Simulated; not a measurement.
System: Si on Al in Al₂O₃.

Starting cell:
```xyz
10
Lattice="2.4043 1.3881 4.3749 -2.4043 1.3881 4.3749 0.0000 -2.7762 4.3749" Properties=species:S:1:pos:R:3 pbc="T T T"
Al    0.0000    0.0000    1.9411
Al    0.0000    0.0000    4.6212
Al    0.0000    0.0000    8.5035
Al    0.0000    0.0000   11.1836
O     0.9319    1.3881    7.6561
O    -0.7362    1.5011    5.4686
O     0.7362   -1.5011    7.6561
O    -1.6681    0.1130    7.6561
O     1.6681   -0.1130    5.4686
O    -0.9319   -1.3881    5.4686
```

How it was computed, with an electronic-structure code: plane-wave DFT with PAW datasets, no spin-orbit coupling: charge states of a defect in a supercell, each relaxed, energies with the Fermi level at the host's valence band top, point-charge and alignment terms added, levels over that top; states with a carrier in a band of the host get no energy and no level, and a charge is named only where none of them lies lower; host gap over the whole zone. Level: PBE.

```json
{"setting": "host atoms in supercell", "value": "40"}
{"setting": "wave cutoff", "value": "420 eV"}
{"setting": "k mesh", "value": "2×2×2"}
{"setting": "k shift", "value": "(0.5, 0.5, 0.5) (mesh steps)"}
{"setting": "xc grid", "value": "2"}
{"setting": "gaussian smearing", "value": "0.02 eV"}
{"setting": "start displacement", "value": "0 Å"}
{"setting": "electrons started on", "value": "no chosen atoms"}
{"setting": "host gap", "value": "5.852 eV"}
```

Predict the formation energy of each charge state against the Fermi level.

Of the charges run, +1 is the lowest at every Fermi level in the gap, so no transition level between them lies inside it. Of the charges run, the lowest is +1 at the valence band top, +1 at mid-gap and +1 at the conduction band bottom, 5.85 eV higher. With the Fermi level at mid-gap the formation energy is 2.0 eV against the elements' standard states.

```json
{"charge": "+1", "formation energy with the Fermi level at the valence band top (eV)": "-0.92"}
{"charge": "0", "formation energy with the Fermi level at the valence band top (eV)": "5.07"}
```

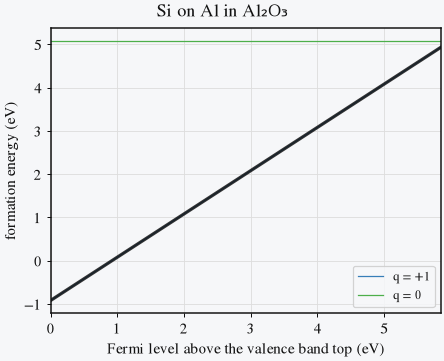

The thick line follows the lowest charge state; the axis spans the host's computed gap.

Note: no random start, atoms held to the supercell's symmetry; potential alignment in doubt; small supercell.

Wall times with 40 atoms in the input: PBE single point, 1.7 s; PBE relaxation (2 runs), 20 to 62 s each. They ran on 8 threads of Arm Neoverse V1. Launch command: `dft run input.yaml --threads 8 --pin off --max-ram 16384MiB --backend cpu --events-out ev --progress --plain --runs-dir out`. Each time covers all that its run computed. The machines were shared with other jobs. The program was a development build.
